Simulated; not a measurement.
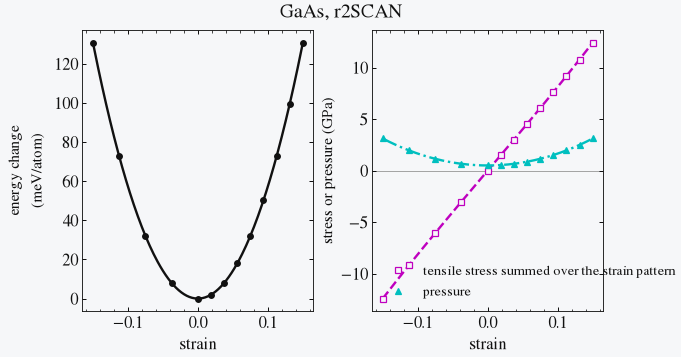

Plotted: energy change, tensile stress summed over the strain pattern and pressure against strain for GaAs, space group F-43m (No. 216).

Cell as given: a = 3.998 Å, b = 3.998 Å, c = 3.998 Å, α = 60.00°, β = 60.00°, γ = 60.00°; 2 atoms.

Calculation: homogeneous strain of a crystal along one Voigt pattern with engineering shear, fractional coordinates fixed, by plane-wave density functional theory with PAW datasets, free energies less that of the undisturbed cell, pressure positive in compression; scalar-relativistic. Level: r2SCAN, no spin polarisation.

```csv
setting,value
wave cutoff,500 eV
k mesh,8×8×8
occupations,Gaussian
smearing width,0.05 eV
k shift,"(0, 0, 0) (mesh steps)"
start,as given
strain pattern,"(0, 0, 0, 1, 0, 0) (xx yy zz yz xz xy with engineering shear)"
```

The points at strain −0.1125, −0.0375, 0.075 and 0.15 follow from computed ones by symmetry.

The numbers behind the figure:

```json
{"strain": "-0.1500", "energy change (meV/atom)": "131", "tensile stress summed over the strain pattern (GPa)": "-12.4", "pressure (GPa)": "3.115"}
{"strain": "-0.1125", "energy change (meV/atom)": "73", "tensile stress summed over the strain pattern (GPa)": "-9.2", "pressure (GPa)": "1.960"}
{"strain": "-0.0750", "energy change (meV/atom)": "32", "tensile stress summed over the strain pattern (GPa)": "-6.1", "pressure (GPa)": "1.145"}
{"strain": "-0.0375", "energy change (meV/atom)": "8", "tensile stress summed over the strain pattern (GPa)": "-3.0", "pressure (GPa)": "0.660"}
{"strain": "0.0000", "energy change (meV/atom)": "0", "tensile stress summed over the strain pattern (GPa)": "0.0", "pressure (GPa)": "0.498"}
{"strain": "0.0187", "energy change (meV/atom)": "2", "tensile stress summed over the strain pattern (GPa)": "1.5", "pressure (GPa)": "0.538"}
{"strain": "0.0375", "energy change (meV/atom)": "8", "tensile stress summed over the strain pattern (GPa)": "3.0", "pressure (GPa)": "0.660"}
{"strain": "0.0562", "energy change (meV/atom)": "18", "tensile stress summed over the strain pattern (GPa)": "4.5", "pressure (GPa)": "0.861"}
{"strain": "0.0750", "energy change (meV/atom)": "32", "tensile stress summed over the strain pattern (GPa)": "6.1", "pressure (GPa)": "1.145"}
{"strain": "0.0937", "energy change (meV/atom)": "50", "tensile stress summed over the strain pattern (GPa)": "7.6", "pressure (GPa)": "1.510"}
{"strain": "0.1125", "energy change (meV/atom)": "73", "tensile stress summed over the strain pattern (GPa)": "9.2", "pressure (GPa)": "1.960"}
{"strain": "0.1312", "energy change (meV/atom)": "99", "tensile stress summed over the strain pattern (GPa)": "10.8", "pressure (GPa)": "2.493"}
{"strain": "0.1500", "energy change (meV/atom)": "131", "tensile stress summed over the strain pattern (GPa)": "12.4", "pressure (GPa)": "3.115"}
```

Caveats: reference crystal is not relaxed.

Time and hardware: 9 of the runs behind this (r2SCAN single point; inputs of 2 atoms) took 21 to 51 s of wall time each (median 35 s), on one thread of AMD EPYC (Zen 3) or Intel Xeon at 2.5 GHz (Skylake/Cascade Lake). Launch command: `dft run input.yaml --threads 1 --pin off --max-ram 2560MiB --backend cpu --events-out ev --progress --plain --runs-dir out`. The hosts were shared, so the times are rough. The program was a development build.
